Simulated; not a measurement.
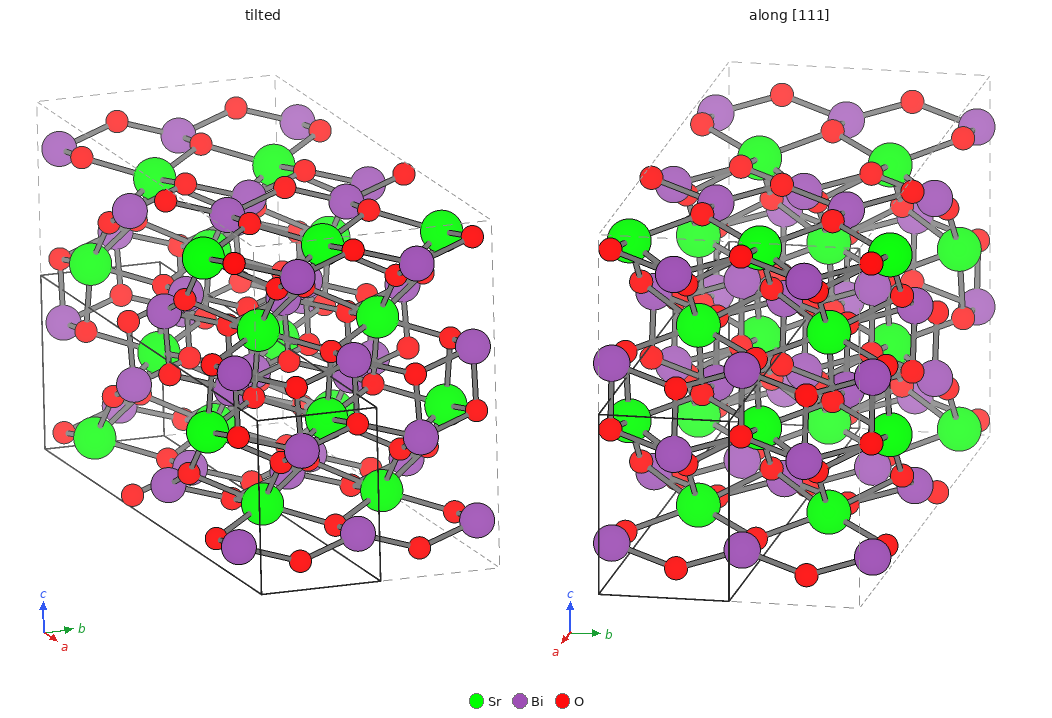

Structure drawing (ball-and-stick), viewed slightly off an axis and along [111]. One conventional unit cell is drawn solid; the view covers 1×2×2 cells.

The solid is SrBi₂O₄. The symmetry is that of C2/m (No. 12), on a base-centred monoclinic lattice. Cell content 4 Sr, 8 Bi, 16 O; Z = 4. Sr is linked to seven O. About every Bi there are four O. Coordination numbers (contacts within bonding distance): O 3 to 4 (mean 3.8). The bonds build SrBi2O4 layers parallel to (100).

Starting structure: a structure listed in the Materials Project. Earlier steps of the study may have refined or changed the cell and positions. It was run through an electronic-structure code as a DFT input.

At this level of theory the cell isn't at rest (compressed, at 5 GPa), so its distances can differ from those at equilibrium, the more so the softer the solid.

Cost: the PBE band structure behind this (14 atoms in its input) took 55 s (wall time) on one NVIDIA H100 GPU, with 2 threads of AMD EPYC 7R13 (Zen 3). The host was shared, so the time is rough. The program was a development build.
